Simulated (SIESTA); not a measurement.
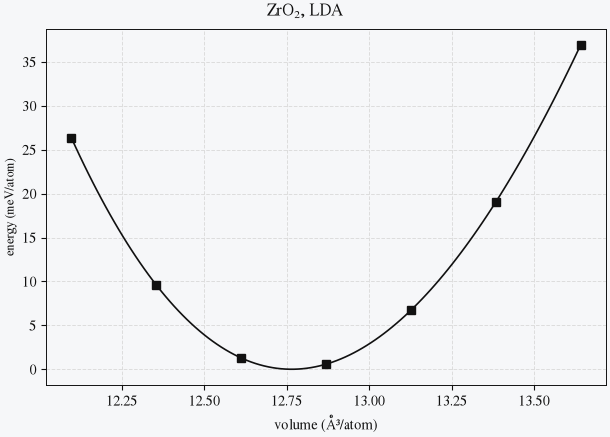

Plotted: energy against volume for ZrO₂, space group P4_2/mnm (No. 136).

Cell as given: a = 4.868 Å, b = 4.868 Å, c = 3.259 Å, α = 90.00°, β = 90.00°, γ = 90.00°; 6 atoms.

How it was computed, with SIESTA 5.4.2: DFT in numerical atomic orbitals with pseudopotentials, no spin polarisation; energies at scaled volumes of the given cell, shape and fractions fixed, counted from the fit's minimum, third-order Birch-Murnaghan fit. Level: LDA.

```
         setting                                                                     value
          k mesh                                                                     4×4×6
     occupations                                                               Fermi–Dirac
  smearing width                                                                   0.05 eV
      potentials  PseudoDojo 0.4 standard, converted to PSML, two zetas on semicore shells
program settings                                             basis DZP, mesh cutoff 800 Ry
```

The numbers behind the figure:

```json
{"volume (Å³/atom)": "12.10", "energy (meV/atom)": "26.33"}
{"volume (Å³/atom)": "12.35", "energy (meV/atom)": "9.60"}
{"volume (Å³/atom)": "12.61", "energy (meV/atom)": "1.29"}
{"volume (Å³/atom)": "12.87", "energy (meV/atom)": "0.57"}
{"volume (Å³/atom)": "13.13", "energy (meV/atom)": "6.72"}
{"volume (Å³/atom)": "13.38", "energy (meV/atom)": "19.05"}
{"volume (Å³/atom)": "13.64", "energy (meV/atom)": "36.92"}
```

Caveats: mulliken charges of long orbitals; the atomic fractions, and in a volume scan the shape, are frozen while scaling, which makes layered, chain and framework solids too stiff.

Wall-clock times with 6 atoms in the input, where recorded: LDA single point (6 runs), 1.9 to 2.2 min each; LDA equation of state, 14 min. They ran on one thread of Arm Neoverse V1. Each time covers all that its run computed. The hosts were shared, so the times are rough.
